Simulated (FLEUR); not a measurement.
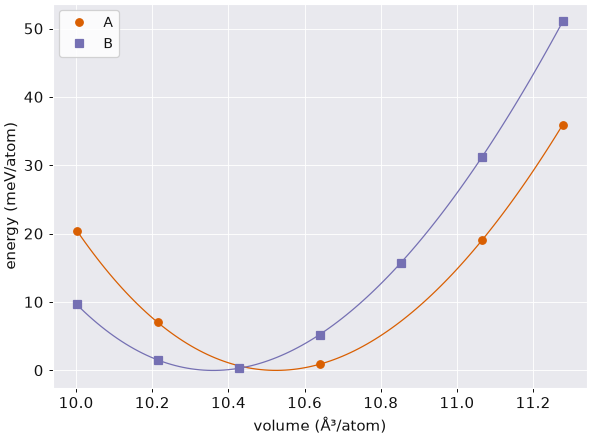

The picture above shows the energy against volume, with one curve for each functional, for Co (space group P6_3/mmc). The labels are replaced by letters. In alphabetical order the cases are: PBEsol; SCAN.

Computed with FLEUR MaX-R8.1 (later development tree): all-electron LAPW DFT, collinear spins; energies at scaled volumes of the given cell, shape and fractions fixed, counted from the fit's minimum, third-order Birch-Murnaghan fit. All runs: collinear spin.

```json
{"setting": "k mesh", "value": "12×12×7"}
{"setting": "occupations", "value": "Fermi–Dirac"}
{"setting": "smearing width", "value": "0.05 eV"}
{"setting": "potentials", "value": "all electron"}
```

Q: Which letter stands for which functional?

A: A: SCAN; B: PBEsol.

Limits of the calculation: the atomic fractions, and in a volume scan the shape, are frozen while scaling, which makes layered, chain and framework solids too stiff.
